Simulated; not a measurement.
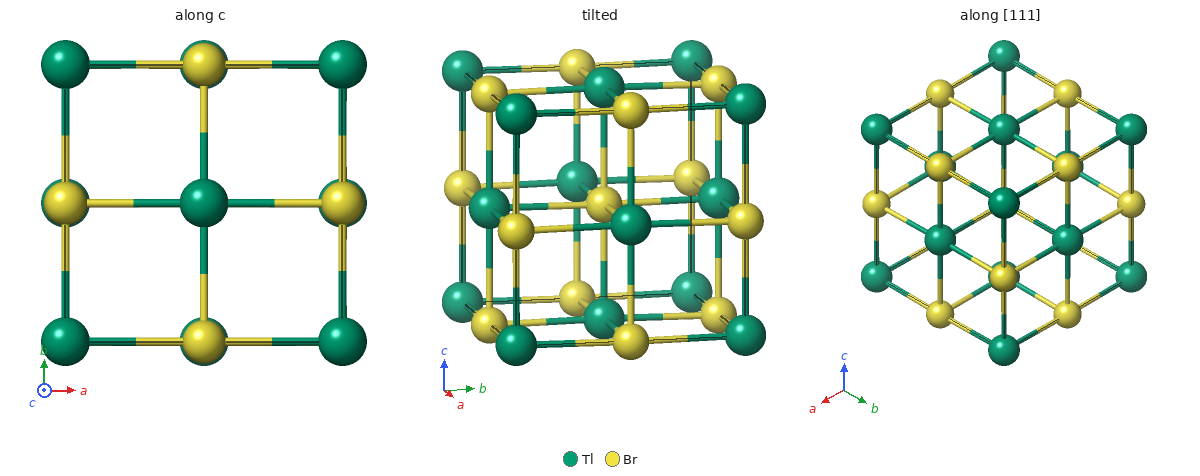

The figure gives a ball-and-stick picture of the atoms, viewed along the c axis, slightly off an axis and along [111]. Lines trace the edges of the drawn cell (a repeat of the simulation cell).

Lattice: a = 6.78 Å, b = 6.78 Å, c = 6.78 Å, α = 90.00°, β = 90.00°, γ = 90.00°.

### What composition does the cell have?

TlBr. The cell holds 4 Tl, 4 Br, counting shared atoms by their share.

### If the small displacements are ignored, what structure is it?

Strictly the space group is Cm (No. 8, within 0.01 Å). It is a distorted form of a face-centred cubic structure, space group Fm-3m (No. 225) within 0.25 Å: rock salt (NaCl type).

The model was built from a structure listed in the Materials Project. The cell was then strained or its atoms displaced on purpose. A calculation with the program used it as input.

The PBE+D3(BJ) single point behind this (4 atoms in its input) took 34 s of wall time on one thread of Arm Neoverse V1, with a peak memory of 0.47 GiB. The host was shared, so the time is rough. The program was a development build.
